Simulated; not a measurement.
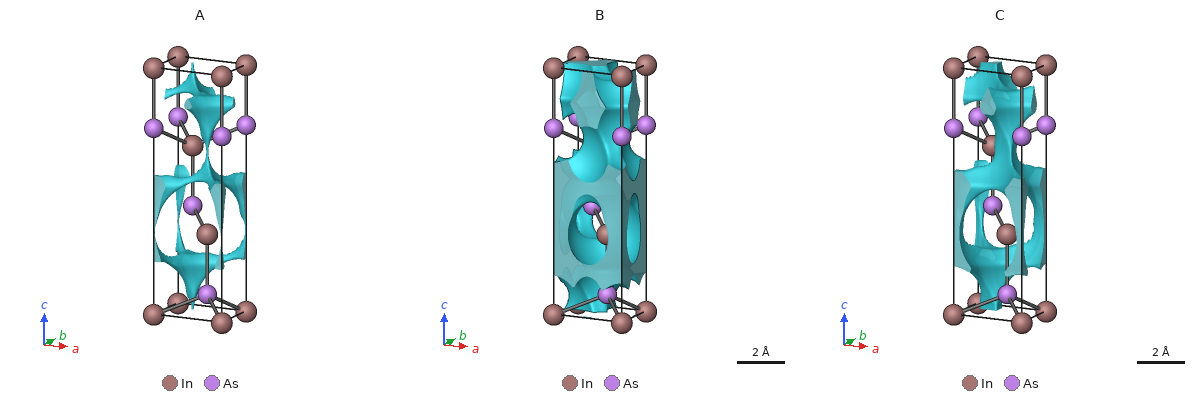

Three surfaces of the space that a probe's centre can reach in InAs in space group R3m, computed for probe radii of 0.30, 0.70, 0.90 Å, in shuffled order. Pale faces close the region where the drawn box cuts it.

The atoms' radii are covalent radii (Cordero): In 1.42 Å, As 1.19 Å.

Origin of the cell: coordinates from a relaxation (final pressure about 3 GPa) with DFT PBEsol, scalar-relativistic, plane waves, PAW.

```
In As
1.0
     4.15520    0.00000    0.00000
    -2.07760    3.59851    0.00000
     0.00000    0.00000   10.78038
In As
3 3
Direct
  0.66667 0.33333 0.33000
  0.33333 0.66667 0.66333
  0.00000 0.00000 0.99667
  0.66667 0.33333 0.08667
  0.33333 0.66667 0.42001
  0.00000 0.00000 0.75334
```

Which panel belongs to which radius, and what does each show?

B: 0.30 Å, a three-dimensional network, 41 % of the volume. C: 0.70 Å, a three-dimensional network, 14 % of the volume. A: 0.90 Å, a three-dimensional network, 5 % of the volume. The larger the probe, the smaller the space left to it.

The PBEsol cell relaxation behind this (2 atoms in its input) took 99 s of wall time on one thread (processor not recorded). The program was a development build.
